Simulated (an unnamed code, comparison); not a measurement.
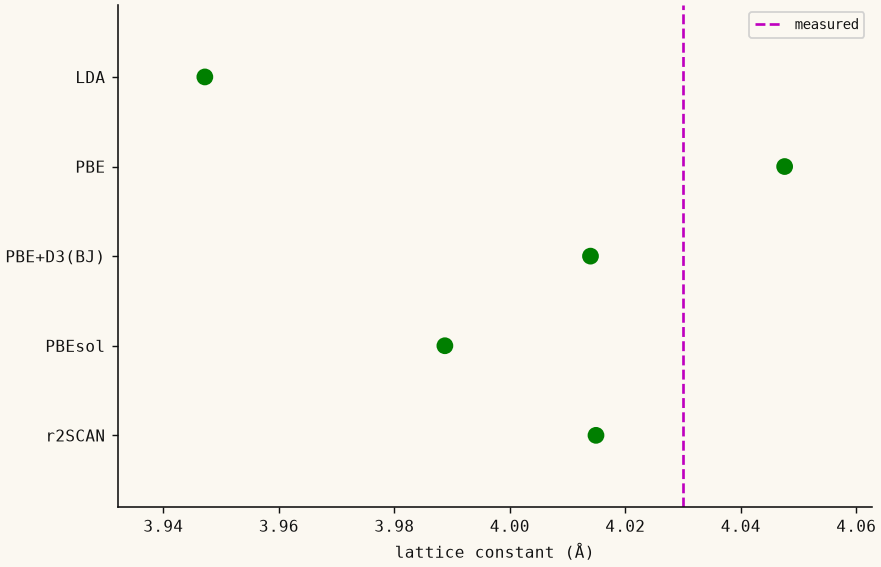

Plotted: lattice constant a (I4/mmm, standard setting) by several levels of theory beside the measured value for Ba₂IrO₄, space group I4/mmm (No. 139).

Computed with the unnamed code: density functional and related methods for the ideal system with static nuclei, beside a published experiment.

The measurement: bulk material from high-pressure synthesis, quoted.

Settings: LDA: 420 eV, k mesh 12×12×12, own relaxed cell; PBE: 420 eV, k mesh 12×12×12, own relaxed cell; PBE+D3(BJ): 420 eV, k mesh 12×12×12, own relaxed cell; PBEsol: 420 eV, k mesh 12×12×12, own relaxed cell; r2SCAN: 500 eV, k mesh 12×12×12, own relaxed cell.

What is the measured value?

Answer. The measured value is 4.030 Å.

Which level comes nearest, and how far is each from the measurement?

Answer. About equally near: r2SCAN; PBE+D3(BJ); PBE. From nearest to farthest: r2SCAN 4.015 (−0.4 %); PBE+D3(BJ) 4.014 (−0.4 %); PBE 4.048 (+0.4 %); PBEsol 3.989 (−1.0 %); LDA 3.947 (−2.1 %) (values in Å).

Do the levels err to one side?

Answer. The measurement lies within the span of the levels: LDA falls short and PBE overshoots, the usual pattern of over- and underbinding.

Keep in mind: measured value quoted from an earlier experiment; about the measurement: Literature value for bulk material synthesized under high pressure; about the measurement and the calculation: same lattice constant of the same unstrained tetragonal bulk phase, measured value quoted from the literature; runs made as convergence tests (coarser mesh, lower cutoff, thinner slab) are left out here.

Notes kept with the whole set of runs made for this paper; some concern runs or levels that aren't shown here:
- Warning in the output of PBE, cutoff lowered to 240 eV probe on 6×6×6, PBE, cutoff lowered to 240 eV relax on 12×12×12, PBE, cutoff lowered to 240 eV tightm on 12×12×12: Warning: basis.ecutwfc = 240 eV is below the records' recommended 420 eV, and the density's cutoff is lower with it unless basis.ecutrho_ratio is high enough to keep the records' density cutoff: compare with a run at a higher cutoff
- Cells, moduli and phonons were computed without spin-orbit coupling.
- The levels marked 'coarse k mesh' or 'cutoff lowered' are unconverged on purpose, to show what the saving costs.
- The runs used are flagged as follows: the cutoff lies below the one recommended for the datasets (PBE, cutoff lowered to 240 eV probe on 6×6×6, PBE, cutoff lowered to 240 eV relax on 12×12×12, PBE, cutoff lowered to 240 eV tightm on 12×12×12).
- The levels differ in their occupations: smearing of 0.15 eV for PBE, coarse k mesh, PBE, cutoff lowered to 240 eV, PBE, PBEsol, r2SCAN; smearing of 0.1 eV for LDA, PBE+D3(BJ).

Time and hardware: 15 of the runs behind this (unnamed code; inputs of 7 atoms) took 4.1 s to 10 min of wall time each (median 2.6 min), on 1 to 4 threads of various AMD EPYC, Arm Neoverse and Intel Xeon processors. Of these: PBE single point (2 runs), 4.1 to 4.4 s each on one thread; r2SCAN single point, 5.6 s on 4 threads; r2SCAN cell relaxation (2 runs), 2.4 to 2.6 min each on 4 threads; PBE+D3(BJ) cell relaxation, 2.7 min on 2 threads; PBEsol cell relaxation (2 runs), 3.7 to 4.1 min each on 2 threads; PBE cell relaxation (5 runs), 24 s to 10 min each on 1 to 2 threads. Launch command of the longest: `dft run input.yaml --threads 1 --pin off --max-ram 2560MiB --backend cpu --events-out ev --progress --plain --runs-dir out`. Each time covers all that its run computed. The hosts were shared, so the times are rough. The unnamed code was a development build.
